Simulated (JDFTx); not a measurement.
# Run report: ZnSe, single-point calculation (part 1 of 2)

System: ZnSe (F-43m, 2 atoms in the cell).
Method: Kohn-Sham DFT of a periodic cell, B3LYP, PseudoDojo-SR-PBE-0.5-standard (JDFTx 1.7.0 (patched build)).

The structure derives from an entry of the Crystallography Open Database. The run did not end well.

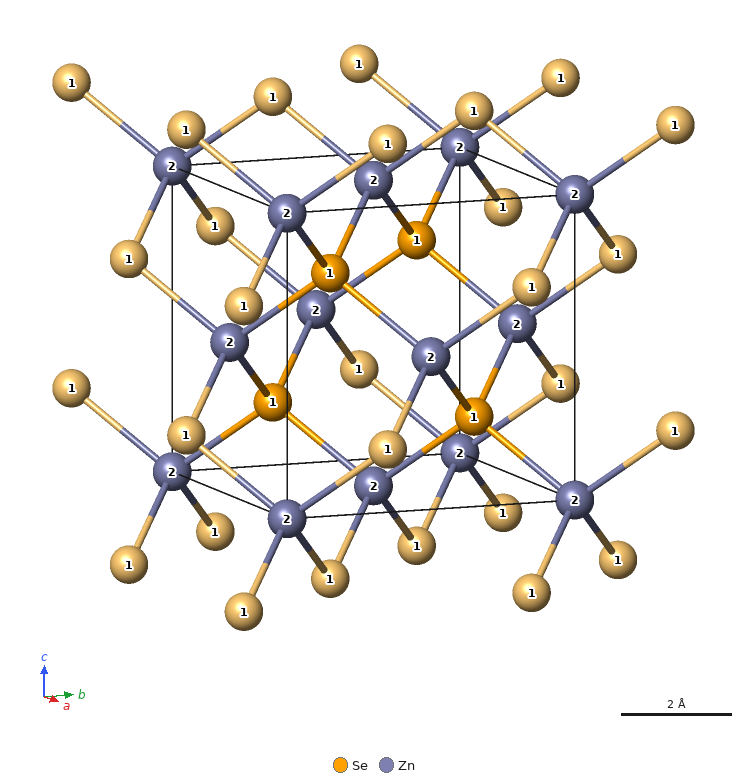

Fig. 1: The input geometry (ball-and-stick view of the cell 4 times as large as that of the calculation, set on its symmetry axes, seen slightly off an axis; neighbours outside the cell are drawn fainter; atoms are numbered from 1 in the order of the input). Near neighbours in the crystal (not all of them lie inside the picture): Se has 4 Zn at 2.45 Å; Zn has 4 Se at 2.45 Å.

### Outcome

```tsv
quantity	value
outcome	stopped at the time limit
space group (tolerance 0.01 Å)	F-43m (216)
electrons treated	36
Fermi energy	9.193 eV
hardware	1 thread of AMD EPYC (Zen 3), 16 GiB of memory available, shared host
```

The run was cut off by its time limit, so the output is incomplete. Points of doubt noted for this run: coarse mesh.

### Input
```
lattice \
    0.0000000000     2.8338000000     2.8338000000 \
    2.8338000000     0.0000000000     2.8338000000 \
    2.8338000000     2.8338000000     0.0000000000
latt-scale 1.889726124626 1.889726124626 1.889726124626
coords-type Lattice
ion Se     0.7500000000     0.7500000000     0.7500000000 1
ion Zn     0.0000000000     0.0000000000     0.0000000000 1

ion-species pseudo/Se.upf
ion-species pseudo/Zn.upf
elec-cutoff 39 312
elec-ex-corr hyb-gga-b3lyp
kpoint-folding 2 2 2
elec-smearing Fermi 0.0018374661
elec-n-bands 25
electronic-SCF nIterations 100 energyDiffThreshold 1e-07
electronic-minimize nIterations 30 energyDiffThreshold 1e-7
converge-empty-states yes
forces-output-coords Cartesian

dump-name run.$VAR
dump End Ecomponents EigStats BandEigs Kpoints Forces Stress
```

Launch command:
```bash
jdftx -c 1 -i ZnSe.in -o ZnSe.out
```

### Log
```
*************** JDFTx 1.7.0 (patched build) ***************

Input parsed successfully to the following command list (including defaults):
[... the input with its defaults ...]

---------- Setting up symmetries ----------

Found 48 point-group symmetries of the bravais lattice
Found 24 space-group symmetries with basis
Applied RMS atom displacement 0 bohrs to make symmetries exact.

---------- Initializing the Grid ----------
R =
[            0      5.35511      5.35511  ]
[      5.35511            0      5.35511  ]
[      5.35511      5.35511            0  ]
unit cell volume = 307.138
G =
[  -0.586654   0.586654   0.586654  ]
[   0.586654  -0.586654   0.586654  ]
[   0.586654   0.586654  -0.586654  ]
Minimum fftbox size, Smin = [  64  64  64  ]
Chosen fftbox size, S = [  64  64  64  ]

---------- Initializing tighter grid for wavefunction operations ----------
R =
[            0      5.35511      5.35511  ]
[      5.35511            0      5.35511  ]
[      5.35511      5.35511            0  ]
unit cell volume = 307.138
G =
[  -0.586654   0.586654   0.586654  ]
[   0.586654  -0.586654   0.586654  ]
[   0.586654   0.586654  -0.586654  ]
Minimum fftbox size, Smin = [  44  44  44  ]
Chosen fftbox size, S = [  48  48  48  ]

---------- Exchange Correlation functional ----------
Initialized LibXC exchange-correlation functional 'B3LYP'
Will include 0.2 x exact exchange.

---------- Setting up pseudopotentials ----------
Width of ionic core gaussian charges (only for fluid interactions / plotting) set to 0

Reading pseudopotential file 'pseudo/Se.upf':
  'Se' pseudopotential, 'PBE' functional
  Generated using ONCVPSP code by D. R. Hamann
  16 valence electrons, 3 orbitals, 6 projectors, 1001 radial grid points, with lMax = 2
    3D    l: 2   occupation: 10.0   eigenvalue: -1.952304
    4S    l: 0   occupation:  2.0   eigenvalue: -0.635300
    4P    l: 1   occupation:  4.0   eigenvalue: -0.239292
  Core radius for overlap checks: 1.83 bohrs.

Reading pseudopotential file 'pseudo/Zn.upf':
  'Zn' pseudopotential, 'PBE' functional
  Generated using ONCVPSP code by D. R. Hamann
  20 valence electrons, 4 orbitals, 6 projectors, 1001 radial grid points, with lMax = 2
    3S    l: 0   occupation:  2.0   eigenvalue: -4.749201
    3P    l: 1   occupation:  6.0   eigenvalue: -3.064985
    3D    l: 2   occupation: 10.0   eigenvalue: -0.372654
    4S    l: 0   occupation:  2.0   eigenvalue: -0.219719
  Core radius for overlap checks: 1.79 bohrs.

Initialized 2 species with 2 total atoms.

Folded 1 k-points by 2x2x2 to 8 k-points.

---------- Setting up k-points, bands, fillings ----------
Reduced to 3 k-points under symmetry.
Computing the number of bands and number of electrons
Calculating initial fillings.
nElectrons:  36.000000   nBands: 25   nStates: 3

----- Setting up reduced wavefunction bases (one per k-point) -----
average nbasis = 3571.375 , ideal nbasis = 3572.935

----- Initializing Supercell corresponding to k-point mesh -----
Lattice vector linear combinations in supercell:
[   2   0   0  ]
[   0   2   0  ]
[   0   0   2  ]
Supercell lattice vectors:
[  0  10.7102  10.7102  ]
[  10.7102  0  10.7102  ]
[  10.7102  10.7102  0  ]

-------- Setting up exchange kernel --------
Creating Wigner-Seitz truncated kernel on k-point supercell with sample count [  100 100 100 ]
Constructing Wigner-Seitz cell: 12 faces (12 quadrilaterals, 0 hexagons)
Gaussian width for range separation: 0.79799 bohrs.
FFT grid for long-range part: [ 100 100 100 ].
Planning fourier transform ... Done.
Computing truncated long-range part in real space ... Done.
Adding short-range part in reciprocal space ... Done.
Splitting supercell kernel to unit-cell with k-points ... Done.

---------- Setting up exact exchange ----------
Optimizing transforms to minimize k-point pairs ... done (640 steps).
Reduced 64 k-pairs to 41 under symmetries.
Transforms per reduced k-pair: 1 min, 8 max, 4.6 mean.

---------- Setting up ewald sum ----------
Optimum gaussian width for ewald sums = 2.432196 bohr.
Real space sum over 1331 unit cells with max indices [  5  5  5  ]
Reciprocal space sum over 2197 terms with max indices [  6  6  6  ]

---------- Allocating electronic variables ----------
Initializing wave functions:  linear combination of atomic orbitals
Note: number of bands (25) exceeds available atomic orbitals (19)
Initializing semi-local functional for LCAO:
Initalized PBE GGA exchange.
Initalized PBE GGA correlation.
Se pseudo-atom occupations:   s ( 2 )  p ( 4 )  d ( 10 )
Zn pseudo-atom occupations:   s ( 2 2 )  p ( 6 )  d ( 10 )
	FillingsUpdate:  mu: +0.379037277  nElectrons: 36.000000
LCAOMinimize: Iter:   0  F: -320.1926366144771805  |grad|_K:  6.912e-03  alpha:  1.000e+00
	FillingsUpdate:  mu: +0.358873085  nElectrons: 36.000000
LCAOMinimize: Iter:   1  F: -320.2204003292001744  |grad|_K:  3.775e-04  alpha:  5.754e-01  linmin: -1.755e-01  cgtest:  9.014e-01
LCAOMinimize: Encountered beta<0, resetting CG.
[... 5 lines of inner loops ...]
LCAOMinimize: Iter:   4  F: -320.2204857450017244  |grad|_K:  3.446e-07  alpha:  8.350e-01  linmin: -1.225e-04  cgtest: -2.805e-03
	FillingsUpdate:  mu: +0.357803476  nElectrons: 36.000000
LCAOMinimize: Iter:   5  F: -320.2204857451007456  |grad|_K:  6.747e-08  alpha:  8.857e-01  linmin: -1.325e-02  cgtest:  5.294e-02
LCAOMinimize: Converged (|Delta F|<1.000000e-06 for 2 iters).

-------- Electronic minimization -----------
Will mix electronic density at each iteration.
Constructing ACE exchange operator ... done.

	FillingsUpdate:  mu: +0.357803476  nElectrons: 36.000000
	FillingsUpdate:  mu: +0.339121219  nElectrons: 36.000000
SCF: Cycle:  0   F: -316.843688879898480   dF: -8.044e-02   |Residual|: 9.686e-02   |deigs|: 1.739e-01
	FillingsUpdate:  mu: +0.336301683  nElectrons: 36.000000
SCF: Cycle:  1   F: -316.846752020447809   dF: -3.063e-03   |Residual|: 4.312e-02   |deigs|: 2.083e-02
	FillingsUpdate:  mu: +0.335977398  nElectrons: 36.000000
SCF: Cycle:  2   F: -316.845774832285201   dF: +9.772e-04   |Residual|: 7.697e-03   |deigs|: 1.183e-02
	FillingsUpdate:  mu: +0.337142374  nElectrons: 36.000000
SCF: Cycle:  3   F: -316.846203891533946   dF: -4.291e-04   |Residual|: 3.262e-03   |deigs|: 2.411e-03
	FillingsUpdate:  mu: +0.337764051  nElectrons: 36.000000
SCF: Cycle:  4   F: -316.846316605278219   dF: -1.127e-04   |Residual|: 8.242e-04   |deigs|: 1.022e-03
	FillingsUpdate:  mu: +0.337869243  nElectrons: 36.000000
SCF: Cycle:  5   F: -316.846381613396375   dF: -6.501e-05   |Residual|: 2.560e-04   |deigs|: 1.938e-04
	FillingsUpdate:  mu: +0.337910183  nElectrons: 36.000000
SCF: Cycle:  6   F: -316.846392478670680   dF: -1.087e-05   |Residual|: 1.182e-04   |deigs|: 4.087e-05
	FillingsUpdate:  mu: +0.337899482  nElectrons: 36.000000
SCF: Cycle:  7   F: -316.846382384849221   dF: +1.009e-05   |Residual|: 3.543e-05   |deigs|: 4.647e-05
	FillingsUpdate:  mu: +0.337900902  nElectrons: 36.000000
SCF: Cycle:  8   F: -316.846383869209433   dF: -1.484e-06   |Residual|: 1.965e-05   |deigs|: 1.839e-05
	FillingsUpdate:  mu: +0.337900230  nElectrons: 36.000000
SCF: Cycle:  9   F: -316.846384193012227   dF: -3.238e-07   |Residual|: 2.697e-05   |deigs|: 1.616e-05
	FillingsUpdate:  mu: +0.337900163  nElectrons: 36.000000
SCF: Cycle: 10   F: -316.846382543014897   dF: +1.650e-06   |Residual|: 6.786e-06   |deigs|: 1.692e-05
	FillingsUpdate:  mu: +0.337899776  nElectrons: 36.000000
SCF: Cycle: 11   F: -316.846382187892289   dF: +3.551e-07   |Residual|: 1.216e-05   |deigs|: 1.540e-05
	FillingsUpdate:  mu: +0.337900504  nElectrons: 36.000000
SCF: Cycle: 12   F: -316.846382395790386   dF: -2.079e-07   |Residual|: 5.202e-06   |deigs|: 1.505e-05
	FillingsUpdate:  mu: +0.337900415  nElectrons: 36.000000
SCF: Cycle: 13   F: -316.846382412970229   dF: -1.718e-08   |Residual|: 4.147e-06   |deigs|: 1.611e-05
	FillingsUpdate:  mu: +0.337900420  nElectrons: 36.000000
SCF: Cycle: 14   F: -316.846382401087453   dF: +1.188e-08   |Residual|: 3.674e-06   |deigs|: 1.633e-05
	FillingsUpdate:  mu: +0.337900432  nElectrons: 36.000000
SCF: Cycle: 15   F: -316.846382525021113   dF: -1.239e-07   |Residual|: 2.222e-06   |deigs|: 1.604e-05
	FillingsUpdate:  mu: +0.337900400  nElectrons: 36.000000
SCF: Cycle: 16   F: -316.846382505861129   dF: +1.916e-08   |Residual|: 1.590e-06   |deigs|: 1.404e-05
	FillingsUpdate:  mu: +0.337900335  nElectrons: 36.000000
SCF: Cycle: 17   F: -316.846382497470358   dF: +8.391e-09   |Residual|: 8.091e-07   |deigs|: 1.382e-05
	FillingsUpdate:  mu: +0.337900349  nElectrons: 36.000000
SCF: Cycle: 18   F: -316.846382512749187   dF: -1.528e-08   |Residual|: 8.210e-07   |deigs|: 1.343e-05
	FillingsUpdate:  mu: +0.337900331  nElectrons: 36.000000
SCF: Cycle: 19   F: -316.846382501739640   dF: +1.101e-08   |Residual|: 1.296e-06   |deigs|: 1.150e-05
	FillingsUpdate:  mu: +0.337900341  nElectrons: 36.000000
SCF: Cycle: 20   F: -316.846382505711858   dF: -3.972e-09   |Residual|: 9.938e-07   |deigs|: 1.135e-05
	FillingsUpdate:  mu: +0.337900302  nElectrons: 36.000000
SCF: Cycle: 21   F: -316.846382473363974   dF: +3.235e-08   |Residual|: 7.828e-07   |deigs|: 1.107e-05
	FillingsUpdate:  mu: +0.337900299  nElectrons: 36.000000
SCF: Cycle: 22   F: -316.846382474370330   dF: -1.006e-09   |Residual|: 8.622e-07   |deigs|: 1.090e-05
	FillingsUpdate:  mu: +0.337900311  nElectrons: 36.000000
SCF: Cycle: 23   F: -316.846382509271507   dF: -3.490e-08   |Residual|: 2.261e-07   |deigs|: 1.122e-05
SCF: Converged (|Delta E|<1.000000e-07 for 2 iters).

	FillingsUpdate:  mu: +0.337900311  nElectrons: 36.000000
VxxLoop: Iter:  0   F: -316.846382509271507   dF: -8.314e-02
Constructing ACE exchange operator ... done.
```
